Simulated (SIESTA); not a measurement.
## A series of single points on CaSe

System: CaSe (2 atoms in the cell).
Method: Kohn-Sham DFT of a periodic cell, PBEsol, PseudoDojo 0.4 standard, converted to PSML, no spin polarisation (SIESTA 5.4.2).

The 7 runs differ only in the geometry, by an even scaling of the cell at fixed fractional positions. The structure derives from an entry of the Crystallography Open Database.

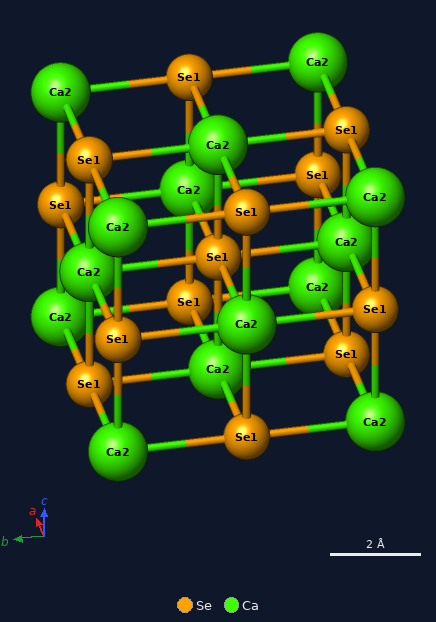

Figure 1. The structure of run 4 (ball-and-stick view of the cell 4 times as large as that of the calculation, set on its symmetry axes, seen at an oblique angle; atoms are numbered from 1 in the order of the input). An atom can appear more than once, as a periodic image.

### Input of run 4
```
SystemName                      CaSe
SystemLabel                     CaSe
NumberOfSpecies                 2
NumberOfAtoms                   2
%block ChemicalSpeciesLabel
  1  34 Se
  2  20 Ca
%endblock ChemicalSpeciesLabel

LatticeConstant                 1.0 Ang
%block LatticeVectors
     0.0000000000     2.9560000000     2.9560000000
     2.9560000000     0.0000000000     2.9560000000
     2.9560000000     2.9560000000     0.0000000000
%endblock LatticeVectors
AtomicCoordinatesFormat         Fractional
%block AtomicCoordinatesAndAtomicSpecies
     0.5000000000     0.5000000000     0.5000000000  1  Se
     0.0000000000     0.0000000000     0.0000000000  2  Ca
%endblock AtomicCoordinatesAndAtomicSpecies

%block kgrid.MonkhorstPack
    8   0   0  0.0
    0   8   0  0.0
    0   0   8  0.0
%endblock kgrid.MonkhorstPack
XC.Functional                   GGA
XC.Authors                      PBEsol
PAO.BasisSize                   DZP
PAO.EnergyShift                 0.003 Ry
Mesh.Cutoff                     800 Ry
OccupationFunction              FD
ElectronicTemperature           0.05 eV
MaxSCFIterations                120
SCF.MustConverge                false
SCF.Mixer.Method                Pulay
SCF.Mixer.Weight                0.25
SCF.Mixer.History               8
SCF.DM.Tolerance                5.0e-05
SCF.H.Tolerance                 1.0e-03 eV
WriteForces                     true
Charge.Mulliken                 end
%block PAO.Basis
  Se 4
  n=4 0 2
    5.129 0.000
  n=4 1 2
    6.708 0.000
  n=3 2 2
    2.662 0.000
  n=4 2 1
    6.708
  Ca 5
  n=3 0 2
    3.547 0.000
  n=4 0 2
    9.500 0.000
  n=3 1 2
    4.089 0.000
  n=4 1 1
    9.500
  n=3 2 1
    7.000
%endblock PAO.Basis
```

Command:
```bash
siesta < CaSe.fdf > CaSe.out 2>&1
```

Run 5 differs from it as follows:
```diff
-     0.0000000000     2.9560000000     2.9560000000
-     2.9560000000     0.0000000000     2.9560000000
-     2.9560000000     2.9560000000     0.0000000000
+     0.0000000000     2.9755767295     2.9755767295
+     2.9755767295     0.0000000000     2.9755767295
+     2.9755767295     2.9755767295     0.0000000000
```

### Results, with one run withheld

| run | volume per atom (Å³) | free energy per atom, from the lowest run given (meV) | pressure (GPa) | gap on the mesh (eV) |
| --- | --- | --- | --- | --- |
| 1 | 24.280 | 5.94 | 2.10 | 1.86 |
| 2 | 24.796 | 1.14 | 0.91 | 1.91 |
| 3 | 25.313 | 0.00 | −0.18 | 1.97 |
| 4 | 25.829 | 2.23 | −1.18 | 2.02 |
| 5 | 26.346 | ? | ? | ? |
| 6 | 26.863 | 15.26 | −2.80 | 2.10 |
| 7 | 27.379 | 25.47 | −3.53 | 2.14 |

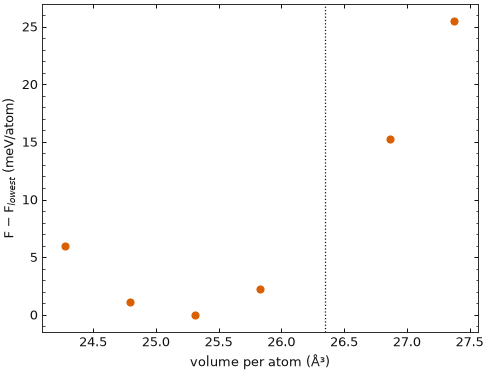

Figure 2. Free energy per atom of the runs given; the dotted line marks run 5.

What should run 5 give?

A cubic polynomial in V^(−2/3) (the Birch–Murnaghan form), fitted to the 6 runs given, misses them by at most 0.02 meV per atom. With x = V^(−2/3) − 0.11481 Å⁻², it reads F = 1.4144 − 1970.9 x + 6.6571e+05 x² + 1.2521e+06 x³ (meV per atom). At run 5 it gives 7.41 meV per atom, and the run itself gives 7.45. The slope of the fit gives a pressure −dF/dV of −2.04 GPa there, and the run prints −2.03 GPa. The fit has its minimum at 25.218 Å³ per atom, where V d²F/dV² gives 51.3 GPa: the bulk modulus at this level, since symmetry fixes the shape and the positions. The gap on the mesh goes, without turning, from 1.86 eV in run 1 to 2.14 eV in run 7; run 5 has 2.06 eV. These are gaps of this functional on this mesh, which can miss the band edges; they aren't the measured gap.

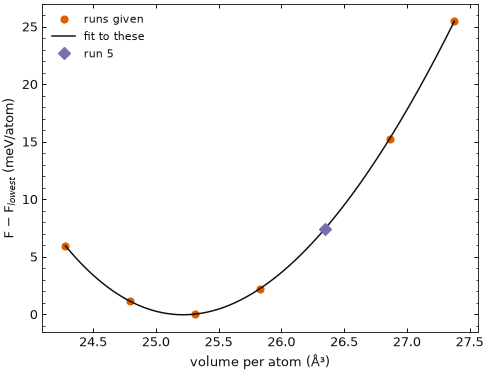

Figure 3. The fit and the withheld run.

### Some lines of the output (run 5)
```
[...]
outcell: Cell volume (Ang**3)        :     52.6919
stepf: Fermi-Dirac step function
siesta: Etot    =     -4350.454500
siesta: FreeEng =     -4350.454500
        iscf     Eharris(eV)        E_KS(eV)     FreeEng(eV)     dDmax    Ef(eV) dHmax(eV)
siesta: E_KS(eV) =            -4350.5362
siesta: E_KS - E_eggbox =     -4350.5362
siesta: Etot    =     -4350.536241
siesta: FreeEng =     -4350.536241
siesta:         Fermi =      -5.637609
siesta: Cell volume =         52.691851 Ang**3
    Orbital volume contribution        =           2.639656 eV
```

Notes: Points of doubt noted for this run: mulliken charges mean little with such far-reaching orbitals. With a small basis of atomic orbitals these values can differ much from converged plane-wave results.

Time and hardware: 7 timed runs behind this (PBEsol single point; inputs of 2 atoms) needed 38 to 48 s of wall time each (median 40 s), on one thread of Arm Neoverse V1. The hosts were shared with other jobs, which can slow a run.
